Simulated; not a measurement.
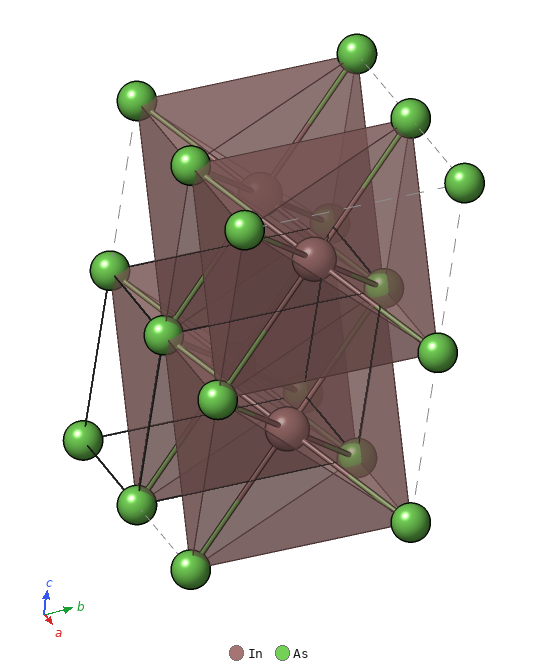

Structure drawing (polyhedral), viewed slightly off an axis. The simulation cell (solid box) is repeated to 2×1×2 cells.

Input
```yaml
crystal:
  lattice:
    - [0.0, 2.8783398294, 2.8783398294]
    - [2.8783398294, 0.0, 2.8783398294]
    - [2.8783398294, 2.8783398294, 0.0]
  atoms:
    - { symbol: In, position: [0.5, 0.5, 0.5] }
    - { symbol: As, position: [0.0, 0.0, 0.0] }
basis:
  ecutwfc: 420
kpoints:
  mp_grid: { grid: [12, 12, 12] }
hamiltonian:
  xc: pbesol
scf:
  occupations: { method: gaussian, width: 0.1 }
output:
  forces: true
  stress: true
  eigenvalues: true
```
Run as:
```sh
dft run input.yaml --threads 1 --pin off --max-ram 1331MiB --backend cpu --events-out ev --progress --plain --runs-dir out
```

Results below were computed with DFT PBEsol, scalar-relativistic, plane waves, PAW; the settings were a plane-wave cutoff of 420 eV, 12×12×12 k-mesh, Gaussian smearing of 0.1 eV, no spin polarisation.

**What is the band gap, if any?**

A metal: bands cross the Fermi level.

**What is the pressure at this volume?**

The computed pressure is -3.4 GPa (stretched: it would shrink).

The starting point was a structure listed in the Materials Project. The cell was then strained or its atoms displaced on purpose. The program was used for an electronic-structure calculation on it.

Run time: the PBEsol single point behind this (2 atoms in its input) took 6.9 s of wall time on one thread (processor not recorded). The program was a development build.
